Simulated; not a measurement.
Run report: ZnSe, field-gradient calculation

The run: field-gradient calculation of ZnSe (F-43m, 2 atoms in the cell). Method and program: DFT, PBE, plane waves, PAW, no spin polarisation.

The structure derives from an entry of the Crystallography Open Database. Some settings of this run were made unusual or wrong on purpose. Figures and captions count atoms from 1; the log counts them from 0 in places.

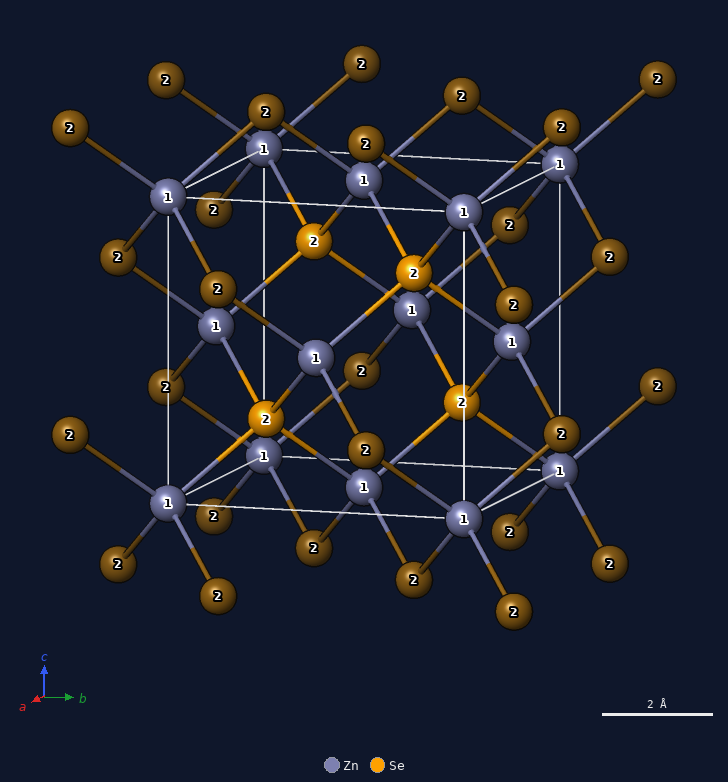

*The input geometry (ball-and-stick view of the cell 4 times as large as that of the calculation, set on its symmetry axes, seen slightly off an axis; neighbours outside the cell are drawn fainter; atoms are numbered from 1 in the order of the input).*

**Input**
```yaml
crystal:
  lattice:
    - [0.0, 2.8338, 2.8338]
    - [2.8338, 0.0, 2.8338]
    - [2.8338, 2.8338, 0.0]
  atoms:
    - { symbol: Zn, position: [0.0, 0.0, 0.0] }
    - { symbol: Se, position: [0.25, 0.25, 0.25] }
kpoints:
  mp_grid: { grid: [13, 13, 13] }
scf:
  occupations: { method: fermi_dirac, width: 0.02 }
  mixing: { algorithm: anderson, beta: 0.005, ndim: 1 }
  max_iter: 80
hamiltonian:
  xc: pbe
  pseudopotentials: { kind: paw, frozen_core: stored }
output:
  forces: true
  stress: true
  populations: true
  efg: { quadrupole_moments_barn: { Zn: 0.122 } }
```

Machine: 1 thread of Intel Xeon @ 2.50GHz (Skylake/Cascade Lake), 189 GiB of memory available, shared host.

Command:
```bash
dft run input.yaml --threads 1 --pin off --max-ram 3072MiB --backend cpu --events-out ev --progress --plain --runs-dir out
```

**Output**
```
Engine: dft, x86_64-unknown-linux-gnu
Pseudopotentials: kind: paw
Pseudopotential: Zn, paw, valence charge 12, recommended cutoff 420 eV (normal), Zn.paw
Pseudopotential: Se, paw, valence charge 16, recommended cutoff 420 eV (normal), Se.paw
Functional definition: PBE
  parameter kappa = 0.804
  parameter beta = 0.06672455060314922
  exchange = pbe_x(kappa = kappa, mu = beta*pi^2/3)
  correlation = pbe_c(beta = beta)
Crystal: 2 atoms, lattice volume = 45.513 Å³
Basis set: ecut = 420 eV, 893 PW (Γ), exchange–correlation on 54×54×54 points (8 copies of the dense FFT grid, shifted against one another)
Bands: 18, of which v1, the nominal top of the filled ones, is band 14 counted from 1 (13 counted from 0)
Symmetry: 24 space group operations
Space group: F-43m (ITA 216), of the structure as read, at distance tolerance 3.6e-5 Å
k-points: 84 of 2197 (time reversal used)
Non-local potential: Zn, projectors of the file, l = 0: 2, l = 1: 2, l = 2: 3, l = 3: 1
Non-local potential: Se, projectors of the file, l = 0: 2, l = 1: 2, l = 2: 3, l = 3: 1
PAW form: soft (Blöchl's): semilocal exchange-correlation on the pseudo side does not see the compensation charge
PAW one-centre angular grid: Zn, 590 points (default); XC on 64 Gauss nodes
PAW one-centre angular grid: Se, 590 points (default); XC on 64 Gauss nodes
Initial density: superposition of atomic densities (neutral atoms: chi_scale 0, normalization atom), corrected by the library's trained network
Initial wavefunctions: pseudopotential atomic-orbital guess
Functional: x = pbe(κ = 0.804, μ = 0.2195149727645171), c = pbe(β = 0.06672455060314922)
SCF iter   1: F=—  HF=-8789.527154 eV  |F-HF|=—  |Δ(HF+E_count)|=         —  Δρ=8.27e-4  dr2=4.58e-4  ethr=1.77e-3  ⟨swp⟩=6.0  Hψ=7840  notcnv=0
preconditioner: auto → Resta (q_TF=auto, 2.516 Å⁻¹)  ε∞=4.8  [insulator: Δε(μ)=1.281 eV  Ē_g=11.916 eV  σ=0.020 eV  W_gap=1.00  n_scr=14 (ndim 1)  ℏωp=23.4 eV  f_vac=0.121  D(μ)=0.00/eV (n_scr^D=0)  ε∞_Penn≈4.8]
SCF iter   2: F=—  HF=-8789.527090 eV  |F-HF|=—  |Δ(HF+E_count)|=   6.47e-5  Δρ=8.65e-4  dr2=5.48e-4  ethr=1.64e-6  ⟨swp⟩=2.0  Hψ=2677  notcnv=0
SCF iter   3: F=—  HF=-8789.527088 eV  |F-HF|=—  |Δ(HF+E_count)|=   1.12e-6  Δρ=8.61e-4  dr2=5.42e-4  ethr=1.64e-6  ⟨swp⟩=1.0  Hψ=1512  notcnv=0
SCF iter   4: F=—  HF=-8789.527087 eV  |F-HF|=—  |Δ(HF+E_count)|=   1.54e-6  Δρ=8.56e-4  dr2=5.36e-4  ethr=1.64e-6  ⟨swp⟩=1.0  Hψ=1512  notcnv=0
SCF iter   5: F=—  HF=-8789.527086 eV  |F-HF|=—  |Δ(HF+E_count)|=   1.35e-6  Δρ=8.52e-4  dr2=5.31e-4  ethr=1.64e-6  ⟨swp⟩=1.0  Hψ=1512  notcnv=0
SCF iter   6: F=—  HF=-8789.527084 eV  |F-HF|=—  |Δ(HF+E_count)|=   1.28e-6  Δρ=8.48e-4  dr2=5.25e-4  ethr=1.64e-6  ⟨swp⟩=1.0  Hψ=1512  notcnv=0
SCF iter   7: F=—  HF=-8789.527083 eV  |F-HF|=—  |Δ(HF+E_count)|=   1.25e-6  Δρ=8.43e-4  dr2=5.19e-4  ethr=1.64e-6  ⟨swp⟩=1.0  Hψ=1512  notcnv=0
SCF iter   8: F=—  HF=-8789.527082 eV  |F-HF|=—  |Δ(HF+E_count)|=   1.46e-6  Δρ=8.39e-4  dr2=5.14e-4  ethr=1.64e-6  ⟨swp⟩=1.0  Hψ=1512  notcnv=0
SCF iter   9: F=—  HF=-8789.527081 eV  |F-HF|=—  |Δ(HF+E_count)|=   1.07e-6  Δρ=8.34e-4  dr2=5.08e-4  ethr=1.64e-6  ⟨swp⟩=1.0  Hψ=1512  notcnv=0
SCF iter  10: F=—  HF=-8789.527080 eV  |F-HF|=—  |Δ(HF+E_count)|=   8.78e-7  Δρ=8.30e-4  dr2=5.03e-4  ethr=1.64e-6  ⟨swp⟩=1.0  Hψ=1512  notcnv=0
SCF iter  11: F=—  HF=-8789.527078 eV  |F-HF|=—  |Δ(HF+E_count)|=   1.53e-6  Δρ=8.26e-4  dr2=4.97e-4  ethr=1.64e-6  ⟨swp⟩=1.0  Hψ=1512  notcnv=0
SCF iter  12: F=—  HF=-8789.527077 eV  |F-HF|=—  |Δ(HF+E_count)|=   8.60e-7  Δρ=8.21e-4  dr2=4.92e-4  ethr=1.64e-6  ⟨swp⟩=1.0  Hψ=1512  notcnv=0
SCF iter  13: F=—  HF=-8789.527076 eV  |F-HF|=—  |Δ(HF+E_count)|=   1.14e-6  Δρ=8.17e-4  dr2=4.87e-4  ethr=1.64e-6  ⟨swp⟩=1.0  Hψ=1512  notcnv=0
SCF iter  14: F=—  HF=-8789.527075 eV  |F-HF|=—  |Δ(HF+E_count)|=   1.37e-6  Δρ=8.13e-4  dr2=4.81e-4  ethr=1.64e-6  ⟨swp⟩=1.0  Hψ=1512  notcnv=0
SCF iter  15: F=—  HF=-8789.527073 eV  |F-HF|=—  |Δ(HF+E_count)|=   1.57e-6  Δρ=8.09e-4  dr2=4.76e-4  ethr=1.64e-6  ⟨swp⟩=1.0  Hψ=1512  notcnv=0
SCF iter  16: F=—  HF=-8789.527072 eV  |F-HF|=—  |Δ(HF+E_count)|=   1.09e-6  Δρ=8.04e-4  dr2=4.71e-4  ethr=1.64e-6  ⟨swp⟩=1.0  Hψ=1512  notcnv=0
SCF iter  17: F=—  HF=-8789.527071 eV  |F-HF|=—  |Δ(HF+E_count)|=   1.11e-6  Δρ=8.00e-4  dr2=4.66e-4  ethr=1.64e-6  ⟨swp⟩=1.0  Hψ=1512  notcnv=0
SCF iter  18: F=—  HF=-8789.527070 eV  |F-HF|=—  |Δ(HF+E_count)|=   8.80e-7  Δρ=7.96e-4  dr2=4.61e-4  ethr=1.64e-6  ⟨swp⟩=1.0  Hψ=1512  notcnv=0
SCF iter  19: F=—  HF=-8789.527071 eV  |F-HF|=—  |Δ(HF+E_count)|=   9.65e-7  Δρ=7.92e-4  dr2=4.56e-4  ethr=1.64e-6  ⟨swp⟩=1.0  Hψ=1512  notcnv=0
SCF iter  20: F=—  HF=-8789.527070 eV  |F-HF|=—  |Δ(HF+E_count)|=   1.45e-6  Δρ=7.88e-4  dr2=4.51e-4  ethr=1.63e-6  ⟨swp⟩=1.0  Hψ=1512  notcnv=0
SCF iter  21: F=—  HF=-8789.527069 eV  |F-HF|=—  |Δ(HF+E_count)|=   8.72e-7  Δρ=7.84e-4  dr2=4.46e-4  ethr=1.61e-6  ⟨swp⟩=1.0  Hψ=1512  notcnv=0
SCF iter  22: F=—  HF=-8789.527067 eV  |F-HF|=—  |Δ(HF+E_count)|=   1.31e-6  Δρ=7.80e-4  dr2=4.42e-4  ethr=1.59e-6  ⟨swp⟩=1.0  Hψ=1512  notcnv=0
SCF iter  23: F=—  HF=-8789.527067 eV  |F-HF|=—  |Δ(HF+E_count)|=   7.88e-7  Δρ=7.76e-4  dr2=4.37e-4  ethr=1.58e-6  ⟨swp⟩=1.0  Hψ=1512  notcnv=0
SCF iter  24: F=—  HF=-8789.527066 eV  |F-HF|=—  |Δ(HF+E_count)|=   7.25e-7  Δρ=7.72e-4  dr2=4.32e-4  ethr=1.56e-6  ⟨swp⟩=1.0  Hψ=1512  notcnv=0
SCF iter  25: F=—  HF=-8789.527065 eV  |F-HF|=—  |Δ(HF+E_count)|=   8.57e-7  Δρ=7.68e-4  dr2=4.28e-4  ethr=1.54e-6  ⟨swp⟩=1.0  Hψ=1512  notcnv=0
SCF iter  26: F=—  HF=-8789.527064 eV  |F-HF|=—  |Δ(HF+E_count)|=   8.00e-7  Δρ=7.64e-4  dr2=4.23e-4  ethr=1.53e-6  ⟨swp⟩=1.0  Hψ=1512  notcnv=0
SCF iter  27: F=—  HF=-8789.527063 eV  |F-HF|=—  |Δ(HF+E_count)|=   9.97e-7  Δρ=7.60e-4  dr2=4.19e-4  ethr=1.51e-6  ⟨swp⟩=1.0  Hψ=1512  notcnv=0
SCF iter  28: F=—  HF=-8789.527063 eV  |F-HF|=—  |Δ(HF+E_count)|=   7.47e-7  Δρ=7.56e-4  dr2=4.14e-4  ethr=1.50e-6  ⟨swp⟩=1.0  Hψ=1512  notcnv=0
SCF iter  29: F=—  HF=-8789.527062 eV  |F-HF|=—  |Δ(HF+E_count)|=   7.04e-7  Δρ=7.52e-4  dr2=4.10e-4  ethr=1.48e-6  ⟨swp⟩=1.0  Hψ=1512  notcnv=0
SCF iter  30: F=—  HF=-8789.527061 eV  |F-HF|=—  |Δ(HF+E_count)|=   1.22e-6  Δρ=7.48e-4  dr2=4.06e-4  ethr=1.46e-6  ⟨swp⟩=1.0  Hψ=1512  notcnv=0
SCF iter  31: F=—  HF=-8789.527060 eV  |F-HF|=—  |Δ(HF+E_count)|=   7.35e-7  Δρ=7.44e-4  dr2=4.01e-4  ethr=1.45e-6  ⟨swp⟩=1.0  Hψ=1512  notcnv=0
SCF iter  32: F=—  HF=-8789.527057 eV  |F-HF|=—  |Δ(HF+E_count)|=   2.92e-6  Δρ=7.40e-4  dr2=3.97e-4  ethr=1.43e-6  ⟨swp⟩=1.0  Hψ=3360  notcnv=0
Mixer restart at iter 32: flushing history
iteration 32: the SCF's residuals had fallen too slowly under its mixing. It goes on by minimising its free energy, and can end on another state than longer mixing would; under `scf.algorithm: density_mixing` no SCF does so, but by `scf.convergence.dm_fallback`
SCF iter  33: F=—  HF=-8789.527039 eV  |F-HF|=—  |Δ(HF+E_count)|=   1.80e-5  Δρ=2.57e-4  dr2=4.01e-5  ethr=1.42e-6  ⟨swp⟩=2.9  Hψ=11647  notcnv=0
SCF iter  34: F=—  HF=-8789.527022 eV  |F-HF|=—  |Δ(HF+E_count)|=   1.65e-5  Δρ=3.43e-5  dr2=3.93e-7  ethr=1.43e-7  ⟨swp⟩=2.0  Hψ=7339  notcnv=0
SCF iter  35: F=-8789.527022 eV  HF=-8789.527022 eV  |F-HF|=4.17e-8  |Δ(HF+E_count)|=   1.60e-7  Δρ=9.19e-6  dr2=2.55e-8  ethr=3.57e-10  ⟨swp⟩=3.0  Hψ=5993  notcnv=0
SCF iter  36: F=-8789.527022 eV  HF=-8789.527022 eV  |F-HF|=4.17e-8  |Δ(HF+E_count)|=  1.64e-11  Δρ=9.18e-6  dr2=2.55e-8  ethr=9.12e-11  ⟨swp⟩=3.0  Hψ=6029  notcnv=0
SCF 1 converged in 36 iterations: F = -8789.527022 eV  dr2 = 2.55e-8
  greatest PAW one-centre occupation: 1.000 electrons in one spin orbital (limit 2), on the Se atom at site 1 (counted from 0), in its partial waves of l = 2
```

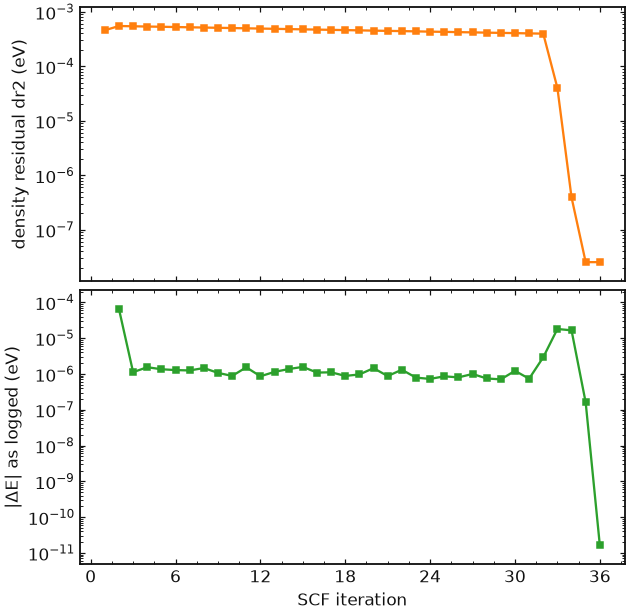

*Convergence of the self-consistent field: density residual dr2 and size of the energy change against the SCF iteration.*

The residual lingers near 5 × 10⁻⁴ from about step 1 to 32 before it falls again.

```
SCF converged after 36 iterations
Free energy (F): -8789.527022 eV
Harris-Foulkes:  -8789.527022 eV  (|F-HF|=4.17e-8)
Internal energy: -8789.527022 eV  (E = F + TS)
E sigma→0 (E₀):  -8789.527022 eV
Fermi energy:    7.435999 eV
--- Per-component energies (eV) ---
  E_band       = -381.462614
  E_kinetic    = 250.137512
  E_local      = -4390.897843  (includes V_loc(G=0)·N_el)
  E_nonlocal   = 18.346143
  E_hartree    = 2034.668294
  E_xc         = -241.517957
  E_vxc        = -150.310728  (∫ρ·V_xc dr)
  E_paw        = -3739.319437  (= ΣΔE_a)
  E_vpaw       = -178.065554  (= ΣTr[D̂ρ^β])
  E_aug_tail   = -0.000889  (compensation charges beyond the density's cutoff)
  E_ewald      = -2720.942845
  E_smearing   = -0.000000  (= −TS)
  E_closure    = 0.000000  (closes the sum)
  Σ components = -8789.527022   (vs F -8789.527022, Δ=0.00e0)
--- Forces (eV/Å), atoms counted from 1 ---
  atom   1  Zn     0.00000000     0.00000000     0.00000000
  atom   2  Se    -0.00000000     0.00000000    -0.00000000
  max |Σ_I F_I| component: 1.25e-16 eV/Å
--- Stress (GPa, compression-positive) ---
        2.103944      -0.000000       0.000000
        0.000000       2.103944       0.000000
       -0.000000       0.000000       2.103944
  P = ⅓ Tr σ = 2.1039 GPa (21.039 kbar)
--- PAW observables at the nuclei: V_zz in 10²¹ V/m², potentials from the cell's mean, atoms counted from 1 ---
  atom   1  Zn V_zz =    +0.000000   η = 0.0000   by run symmetry: forbidden   C_q = +0.0000 MHz
            electrostatic potential = -3941.947836 V   contact ρ = none
  atom   2  Se V_zz =    -0.000000   η = 0.0000   by run symmetry: forbidden
            electrostatic potential = -4709.562924 V   contact ρ = none
--- Band table (eV; the first three rows and the last of 84) ---
  k-point 0: bands = ["-40.0735", "-40.0735", "-40.0735", "-40.0691", "-40.0691", "-6.4846", "0.2396", "0.2396", "0.2396", "0.6110", "0.6110", "6.7777", "6.7777", "6.7777", "8.0661", "12.5890", "12.5890", "12.5890"]
  k-point 1: bands = ["-40.0735", "-40.0735", "-40.0735", "-40.0691", "-40.0691", "-6.4458", "0.2415", "0.2458", "0.2458", "0.6103", "0.6103", "6.1179", "6.7168", "6.7168", "8.6118", "12.5269", "12.6937", "12.6937"]
  k-point 2: bands = ["-40.0735", "-40.0734", "-40.0734", "-40.0690", "-40.0690", "-6.3348", "0.2523", "0.2627", "0.2627", "0.6092", "0.6092", "5.0550", "6.5578", "6.5578", "9.2563", "12.5997", "12.9454", "12.9454"]
  k-point 83: bands = ["-40.0734", "-40.0733", "-40.0731", "-40.0691", "-40.0689", "-5.4326", "0.3562", "0.4413", "0.5671", "0.5942", "0.8970", "2.1044", "3.9156", "4.3071", "12.1014", "12.3086", "13.6640", "14.8646"]
--- Löwdin populations: 2 sites ---
  site symbol       q [e]
     0     Zn     10.7640
     1     Se     17.0393
  spilling = 0.007025 (of n_electrons = 28.000000)
```

**File populations.tsv**
```
# site	symbol	l	j	q
# orbitals = lowdin
# n_electrons = 28.000000
# spilling = 0.007025
0	Zn	0_4S	-	0.783180
0	Zn	2_3D	-	9.980822
1	Se	0_4S	-	1.888302
1	Se	1_4P	-	5.151099
1	Se	2_3D	-	9.999899
```

**What the run reported**

| quantity | value |
| --- | --- |
| outcome | converged |
| space group (tolerance 0.01 Å) | F-43m (216) |
| electrons treated | 28 |
| free energy | −8789.5270 eV |
| Fermi energy | 7.436 eV |
| gap on the k-point mesh | 1.29 eV |
| pressure | 2.10 GPa |
| field gradient V_zz (10²¹ V/m²) | zero at all sites |
| largest force (length of the vector), held atoms and coordinates included | under 0.001 eV/Å |
| wall time | 75 s (CPU time 50 s; the host was busy) |
| peak memory | 0.45 GiB |

**Notes**

The input was spoiled on purpose: mixing far too weak (`scf.mixing`). It hardly changed the energy here: the run converged to that of the sound run within 1 meV per atom.
